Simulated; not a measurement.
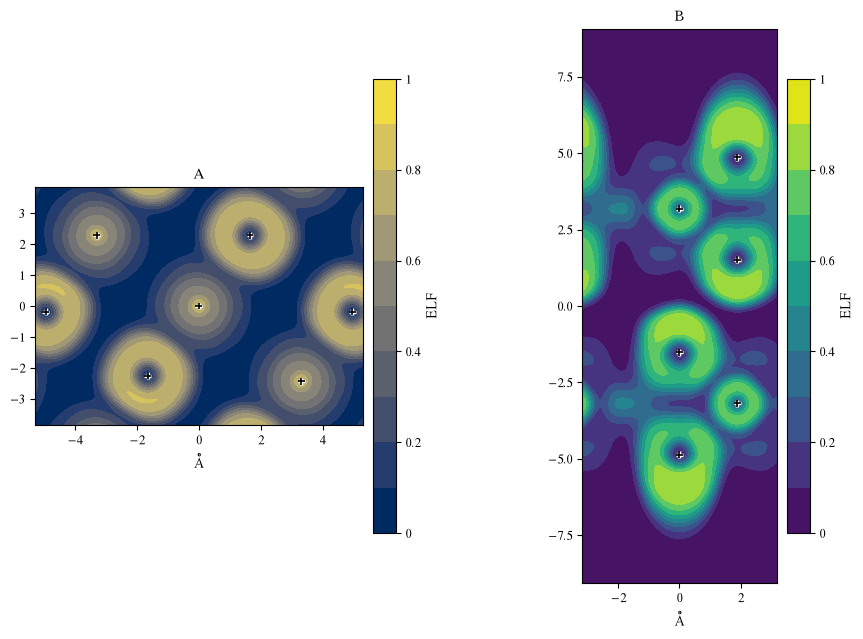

The electron localisation function of 2 systems, each on a plane through atoms (crosses mark nuclei in the plane).

Method: DFT PBE+D3(BJ), scalar-relativistic, plane waves, PAW.

System 1: MoSe₂ (slab), the (110) plane of the calculation cell, a cut from vacuum to vacuum. Computed without spin polarisation.

```
CELL_PARAMETERS angstrom
3.27987 0.00000 0.00000
-1.63994 2.84045 0.00000
0.00000 0.00000 45.42856
ATOMIC_POSITIONS crystal
Se 0.33333 0.66667 0.39298
Mo 0.66667 0.33333 0.42985
Se 0.33333 0.66667 0.46671
Se 0.66667 0.33333 0.53329
Mo 0.33333 0.66667 0.57015
Se 0.66667 0.33333 0.60702
```

System 2: HgSe, the (110) plane of the conventional cell. Space group P3₁21; a generated structure, not necessarily the stable one.

```
CELL_PARAMETERS angstrom
4.04363 0.00000 0.00000
-2.02181 3.50189 0.00000
0.00000 0.00000 9.91302
ATOMIC_POSITIONS crystal
Hg 0.34646 0.00000 0.33333
Hg 0.00000 0.34646 0.66667
Hg 0.65354 0.65354 0.00000
Se 0.29509 0.00000 0.83333
Se 0.00000 0.29509 0.16667
Se 0.70491 0.70491 0.50000
```

Q: Match each panel to its system.

A: Panel A is system 2, HgSe: the plane holds Hg and Se. Hg–Se (2.79 Å): the ELF is about 0.30 at the midpoint. Panel B is system 1, MoSe₂: the plane holds Se and Mo. Mo–Se (2.53 Å): the ELF is about 0.50 at the midpoint.

Cost: of two timed runs behind this (inputs of 6 atoms), the shorter took 22 s of wall time and the longer 31 s, on 2 to 4 threads of AMD EPYC 7R13 (Zen 3) or Intel Xeon Platinum 8488C (Sapphire Rapids). Of these: PBE+D3(BJ) cell relaxation, 31 s on 4 threads. The hosts were shared, so the times are rough. The program was a development build.
